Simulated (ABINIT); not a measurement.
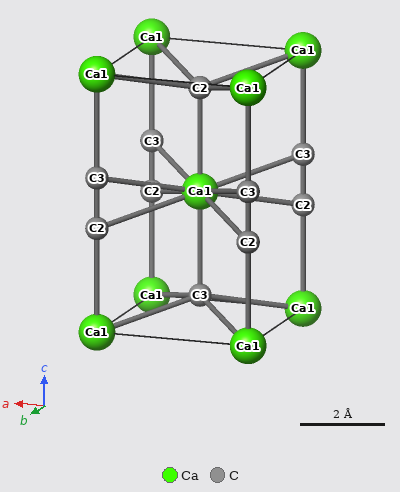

*The structure as given in the input (ball-and-stick view of the cell 2 times as large as that of the calculation, set on its symmetry axes, seen at an oblique angle; atoms are numbered from 1 in the order of the input). An atom can appear more than once, as a periodic image.*

Near neighbours in the periodic cell (some may lie outside the picture): Ca has 10 C at 2.58 to 2.81 Å; C has 1 C at 1.25 Å and 5 Ca at 2.58 to 2.81 Å.

Run report: CaC$_{2}$, optical-spectrum calculation (part 1 of 2)

CaC$_{2}$ (I4/mmm, 3 atoms in the cell), computed with Kohn-Sham DFT of a periodic cell, LDA, PseudoDojo NC SR LDA v0.4 stringent, no spin polarisation (ABINIT 10.8.3).

The structure derives from a Materials Project entry.

**The program's output**
```
.Version 10.8.3 of ABINIT
 DATASET    1 : space group I4/m m m (#139); Bravais tI (body-center tetrag.)
================================================================================
 Values of the parameters that define the memory need for DATASET  1.
     intxc =       0    ionmov =       0      iscf =       7    lmnmax =       6
     lnmax =       6     mgfft =      45  mpssoang =       3    mqgrid =    3001
     natom =       3  nloc_mem =       1    nspden =       1   nspinor =       1
    nsppol =       1      nsym =      16    n1xccc =    2501    ntypat =       2
    occopt =       1   xclevel =       1
       mpw =        3508          nfft =       91125          nkpt =         163
================================================================================
================================================================================

 DATASET    2 : space group I4/m m m (#139); Bravais tI (body-center tetrag.)
================================================================================
 Values of the parameters that define the memory need for DATASET  2.
     intxc =       0    ionmov =       0      iscf =      -2    lmnmax =       6
     lnmax =       6     mgfft =      45  mpssoang =       3    mqgrid =    3001
     natom =       3  nloc_mem =       1    nspden =       1   nspinor =       1
    nsppol =       1      nsym =      16    n1xccc =    2501    ntypat =       2
    occopt =       1   xclevel =       1
       mpw =        3508          nfft =       91125          nkpt =         163
================================================================================
================================================================================

 DATASET    3 : space group I4/m m m (#139); Bravais tI (body-center tetrag.)
================================================================================
 Values of the parameters that define the memory need for DATASET  3.
     intxc =       0    ionmov =       0      iscf =       7    lmnmax =       6
     lnmax =       6     mgfft =      45  mpssoang =       3    mqgrid =    3001
     natom =       3  nloc_mem =       1    nspden =       1   nspinor =       1
    nsppol =       1      nsym =      16    n1xccc =    2501    ntypat =       2
    occopt =       1   xclevel =       1
       mpw =        3508          nfft =       91125          nkpt =         163
================================================================================
================================================================================

--------------------------------------------------------------------------------
------------- Echo of variables that govern the present computation ------------
--------------------------------------------------------------------------------
 -outvars: echo values of preprocessed input variables --------
            acell      7.9585381226E+00  7.9585381226E+00  7.9585381226E+00 Bohr
              amu      4.00780000E+01  1.20110000E+01
           diemac      6.00000000E+00
             ecut      3.70000000E+01 Hartree
           getden1          0
           getden2          1
           getden3          0
           getwfk1          0
           getwfk2          0
           getwfk3          2
             iscf1          7
             iscf2         -2
             iscf3          7
                       outvar_i_n : Printing only first  50 k-points.
              ixc           7
           jdtset        1    2    3
                       outvar_i_n : Printing only first  50 k-points.
         kptrlatt       12    0    0      0   12    0      0    0   12
          kptrlen      8.77270704E+01
            natom           3
            nband1          9
            nband2         19
            nband3         15
           nbdbuf1          0
           nbdbuf2          4
           nbdbuf3          0
           ndtset           3
            ngfft          45      45      45
             nkpt         163
            nstep1         80
            nstep2        120
            nstep3         80
             nsym          16
           ntypat           2
        optdriver1          0
        optdriver2          0
        optdriver3          8
           prtden1          1
           prtden2          0
           prtden3          1
        prtebands           0
           prteig           0
           prtevk1          0
           prtevk2          0
           prtevk3          1
            prtwf1          0
            prtwf2          1
            prtwf3          1
            rprim     -4.5929221450E-01  4.5929221450E-01  7.6032974650E-01
                       4.5929221450E-01 -4.5929221450E-01  7.6032974650E-01
                       4.5929221450E-01  4.5929221450E-01 -7.6032974650E-01
          spgroup         139
           tolvrs1     1.00000000E-12
           tolvrs2     0.00000000E+00
           tolvrs3     0.00000000E+00
           tolwfr1     0.00000000E+00
           tolwfr2     1.00000000E-12
           tolwfr3     0.00000000E+00
            typat      1  2  2
         wfk_task1          0
         wfk_task2          0
         wfk_task3          7
                       outvars : Printing only first  50 k-points.
           xangst      0.0000000000E+00  0.0000000000E+00  0.0000000000E+00
                       1.2457831873E-16 -1.6356556219E-16  2.5751844840E+00
                      -1.5052822830E-17 -4.2917251814E-17  3.8290380012E+00
            xcart      0.0000000000E+00  0.0000000000E+00  0.0000000000E+00
                       2.3541890363E-16 -3.0909411617E-16  4.8663933985E+00
                      -2.8445712570E-17 -8.1101852005E-17  7.2358331479E+00
             xred      0.0000000000E+00  0.0000000000E+00  0.0000000000E+00
                       4.0210728000E-01  4.0210728000E-01 -1.0077876154E-17
                       5.9789272000E-01  5.9789272000E-01 -1.4984779150E-17
            znucl       20.00000    6.00000

================================================================================

 chkinp: Checking input parameters for consistency, jdtset=   1.

 chkinp: Checking input parameters for consistency, jdtset=   2.

 chkinp: Checking input parameters for consistency, jdtset=   3.

================================================================================
== DATASET  1 ==================================================================

--- !DatasetInfo
iteration_state: {dtset: 1, }
dimensions: {natom: 3, nkpt: 163, mband: 9, nsppol: 1, nspinor: 1, nspden: 1, mpw: 3508, }
cutoff_energies: {ecut:  37.0, pawecutdg:  -1.0, }
electrons: {nelect:   1.80000000E+01, charge:   0.00000000E+00, occopt:   1.00000000E+00, tsmear:   1.00000000E-02, }
meta: {optdriver: 0, ionmov: 0, optcell: 0, iscf: 7, paral_kgb: 0, }
...

 Exchange-correlation functional for the present dataset will be:
  LDA: Perdew-Wang 92 LSD fit to Ceperley-Alder data - ixc=7
  J.P.Perdew and Y.Wang, PRB 45, 13244 (1992)

 Real(R)+Recip(G) space primitive vectors, cartesian coordinates (Bohr,Bohr^-1):
 R(1)= -3.6552946  3.6552946  6.0511133  G(1)=  0.0000000  0.1367879  0.0826294
 R(2)=  3.6552946 -3.6552946  6.0511133  G(2)=  0.1367879  0.0000000  0.0826294
 R(3)=  3.6552946  3.6552946 -6.0511133  G(3)=  0.1367879  0.1367879  0.0000000
 Unit cell volume ucvol=  3.2340002E+02 bohr^3
 Angles (23,13,12)=  1.25317110E+02  1.25317110E+02  8.10134475E+01 degrees

 getcut: wavevector=  0.0000  0.0000  0.0000  ngfft=  45  45  45
         ecut(hartree)=     37.000   => boxcut(ratio)=   2.01976

--- Pseudopotential description ------------------------------------------------
- pspini: atom type   1  psp file is ./Ca.upf
  20.00000  10.00000  180309                  znucl, zion, pspdat
12 -1012 2 -1 1724                            pspcod,pspxc,lmax,lloc,mmax
     nproj     2     2     2

- pspini: atom type   2  psp file is ./C.upf
   6.00000   4.00000  180309                  znucl, zion, pspdat
12 -1012 1 -1 1234                            pspcod,pspxc,lmax,lloc,mmax
     nproj     2     2     0

   3.81893493E+02                                ecore*ucvol(ha*bohr**3)
--------------------------------------------------------------------------------

================================================================================

--- !BeginCycle
iteration_state: {dtset: 1, }
solver: {iscf: 7, nstep: 80, nline: 4, wfoptalg: 0, }
tolerances: {tolvrs: 1.00E-12, }
...

     iter   Etot(hartree)      deltaE(h)  residm     vres2
 ETOT  1  -50.568062226287    -5.057E+01 1.808E-01 9.556E+02
 ETOT  2  -50.681298797800    -1.132E-01 8.491E-03 3.633E+02
 ETOT  3  -50.726549618057    -4.525E-02 2.179E-03 1.895E+00
 ETOT  4  -50.727078268221    -5.287E-04 1.023E-04 9.015E-02
 ETOT  5  -50.727081602513    -3.334E-06 7.625E-06 4.876E-02
 ETOT  6  -50.727088230614    -6.628E-06 8.538E-07 3.318E-05
 ETOT  7  -50.727088287010    -5.640E-08 8.123E-08 5.650E-05
 ETOT  8  -50.727088292842    -5.832E-09 7.255E-09 3.657E-07
 ETOT  9  -50.727088293045    -2.027E-10 9.640E-10 1.145E-07
 ETOT 10  -50.727088293073    -2.809E-11 9.763E-11 3.255E-09
 ETOT 11  -50.727088293074    -1.705E-12 1.337E-11 6.606E-11
 ETOT 12  -50.727088293077    -2.892E-12 1.438E-12 1.048E-11
 ETOT 13  -50.727088293076     1.535E-12 1.871E-13 1.424E-12
 ETOT 14  -50.727088293076     1.492E-13 2.128E-14 2.834E-14

 At SCF step   14       vres2   =  2.83E-14 < tolvrs=  1.00E-12 =>converged.

 Cartesian components of stress tensor (hartree/bohr^3)
  sigma(1 1)=  1.45987646E-04  sigma(3 2)=  0.00000000E+00
  sigma(2 2)=  1.45987646E-04  sigma(3 1)=  0.00000000E+00
  sigma(3 3)=  1.63879052E-04  sigma(2 1)=  0.00000000E+00

--- !ResultsGS
iteration_state: {dtset: 1, }
comment   : Summary of ground state results
lattice_vectors:
- [ -3.6552946,   3.6552946,   6.0511133, ]
- [  3.6552946,  -3.6552946,   6.0511133, ]
- [  3.6552946,   3.6552946,  -6.0511133, ]
lattice_lengths: [   7.95854,    7.95854,    7.95854, ]
lattice_angles: [125.317, 125.317,  81.013, ] # degrees, (23, 13, 12)
lattice_volume:   3.2340002E+02
convergence: {deltae:  1.492E-13, res2:  2.834E-14, residm:  2.128E-14, diffor: null, }
etotal    :  -5.07270883E+01
entropy   :   0.00000000E+00
fermie    :   1.07708198E-01
cartesian_stress_tensor: # hartree/bohr^3
- [  1.45987646E-04,   0.00000000E+00,   0.00000000E+00, ]
- [  0.00000000E+00,   1.45987646E-04,   0.00000000E+00, ]
- [  0.00000000E+00,   0.00000000E+00,   1.63879052E-04, ]
pressure_GPa:  -4.4706E+00
xred      :
- [  0.0000E+00,   0.0000E+00,   0.0000E+00, Ca]
- [  4.0211E-01,   4.0211E-01,  -1.0078E-17,  C]
- [  5.9789E-01,   5.9789E-01,  -1.4985E-17,  C]
cartesian_forces: # hartree/bohr
- [  1.43871714E-31,   1.43871714E-31,  -3.26732422E-48, ]
- [  1.50675306E-19,   1.50675306E-19,  -5.29736512E-03, ]
- [ -1.50675306E-19,  -1.50675306E-19,   5.29736512E-03, ]
force_length_stats: {min:   2.03465329E-31, max:   5.29736512E-03, mean:   3.53157675E-03, }
...

 Integrated electronic density in atomic spheres:
 ------------------------------------------------
 Atom  Sphere_radius  Integrated_density
    1        2.00000          7.56546400
    2        2.00000          4.21487304
    3        2.00000          4.21487304
================================================================================

 ----iterations are completed or convergence reached----
```

Timing: the ABINIT run behind this (3 atoms in its input) took 10 min (wall time) on one thread of Arm Neoverse V1. The host was shared with other jobs, which can slow a run.
